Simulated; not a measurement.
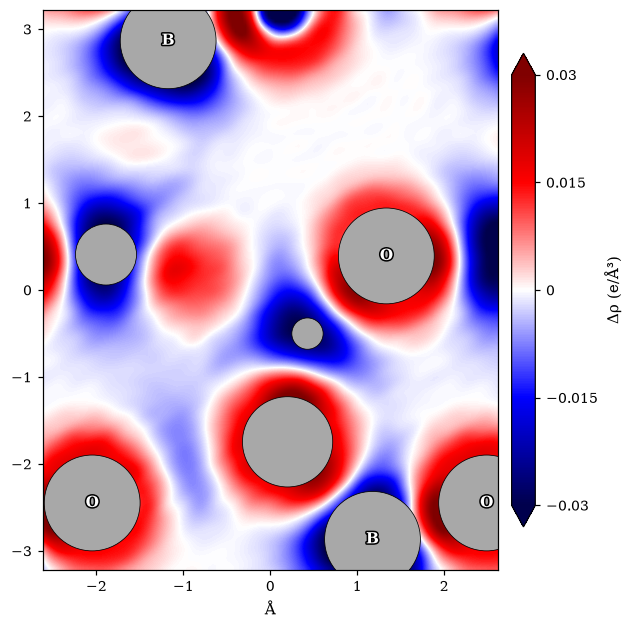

B$_{2}$O$_{3}$. Difference of the valence pseudo-densities of two functionals at the same geometry, on the (101̄) plane of the calculation cell: one of PBE and r2SCAN less the other.

Both computed with an electronic-structure code (plane waves, PAW), on the same k-point mesh. Grey discs cover the atomic cores.

```cif
data_structure
_symmetry_space_group_name_H-M 'P 1'
_symmetry_Int_Tables_number 1
_cell_length_a 4.5355
_cell_length_b 4.5355
_cell_length_c 4.1322
_cell_angle_alpha 90.000
_cell_angle_beta 90.000
_cell_angle_gamma 61.190
_cell_volume 74.48
loop_
_atom_site_label
_atom_site_type_symbol
_atom_site_fract_x
_atom_site_fract_y
_atom_site_fract_z
_atom_site_occupancy
B1 B 0.32417 0.00594 0.43220 1
B2 B 0.67583 0.99406 0.93220 1
B3 B 0.00594 0.32417 0.93220 1
B4 B 0.99406 0.67583 0.43220 1
O1 O 0.24533 0.75467 0.49972 1
O2 O 0.75467 0.24533 0.99972 1
O3 O 0.66047 0.92126 0.58165 1
O4 O 0.33953 0.07874 0.08165 1
O5 O 0.92126 0.66047 0.08165 1
O6 O 0.07874 0.33953 0.58165 1
```

**Which was subtracted from which, and what does the map show?**

It is r2SCAN less PBE. Against PBE, r2SCAN gives more density around O (+0.012 e/Å³ on average at 0.7 Å from the nucleus) and a change of +0.024 e/Å³ at the midpoint of B–O.

Wall time of the runs with 10 atoms in the input: PBE band structure, 11 s; r2SCAN relaxation, 59 s. They ran on 4 threads of AMD EPYC (Zen 3). Launch command: `dft run input.yaml --threads 4 --pin off --max-ram 6451MiB --backend cpu --events-out ev --progress --plain --runs-dir out`. This isn't a like-for-like benchmark. The hosts were shared with other jobs. The program was a development build.
